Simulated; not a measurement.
Here is a crystal structure:

```
CELL_PARAMETERS angstrom
0.00000 0.00000 3.24529
3.24558 0.00000 0.00000
0.00000 6.54552 0.00000
ATOMIC_POSITIONS crystal
In 0.50000 0.50000 0.00000
Sb 0.50086 0.50000 0.50000
```

### Summarise the structure in words.

The formula is InSb. Within 0.01 Å the space group is P4/mmm (No. 123), primitive tetragonal. In the cell are 1 In, 1 Sb, which makes 1 formula unit. Each In atom has four In and two Sb in an octahedral arrangement (3.25 Å to In, 3.27 Å to Sb) around it. The bonds build a three-dimensional framework.

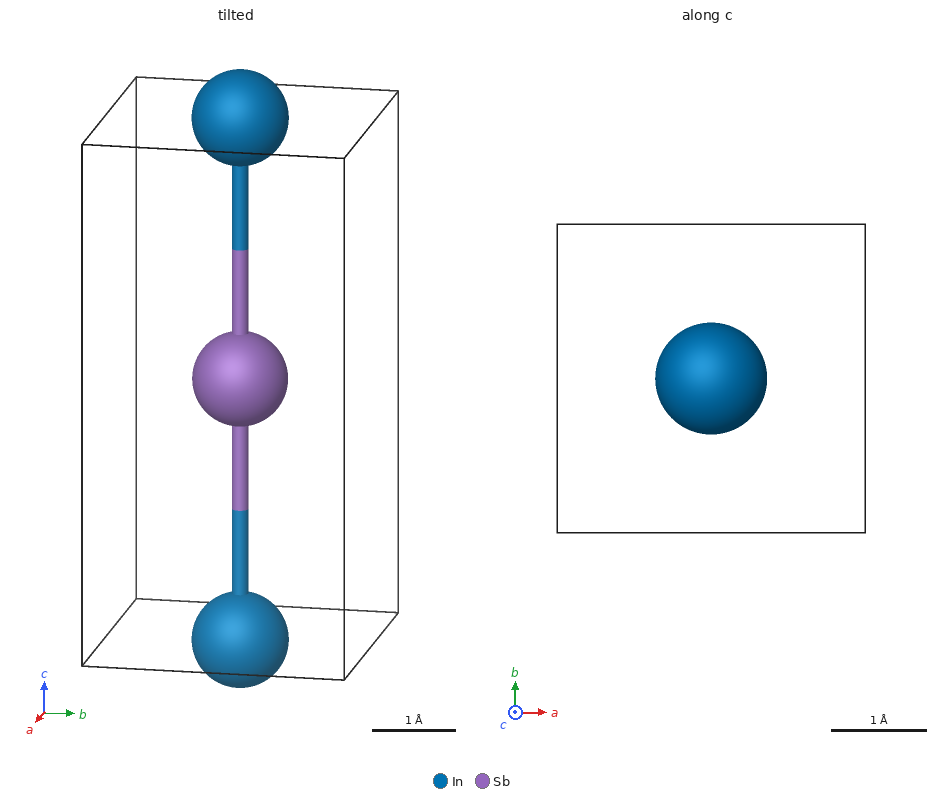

The figure gives a ball-and-stick picture of the atoms, viewed slightly off an axis and along the c axis. One unit cell is framed, with atoms on its boundary repeated.

Origin of the cell: a structure listed in the Materials Project. The cell was then strained or its atoms displaced on purpose. The program was used for an electronic-structure calculation on it.

At this level of theory the cell isn't at rest (stretched, at -4 GPa), so its distances can differ from those at equilibrium, the more so the softer the solid.

Timing: the PBE single point behind this (2 atoms in its input) needed 82 s of wall time on 2 threads of Intel Xeon at 2.7 GHz, with a peak memory of 1.1 GiB. Launch command: `dft run input.yaml --threads 2 --pin off --max-ram 5120MiB --backend cpu --events-out ev --progress --plain --runs-dir out`. The host was shared with other jobs. The program was a development build.
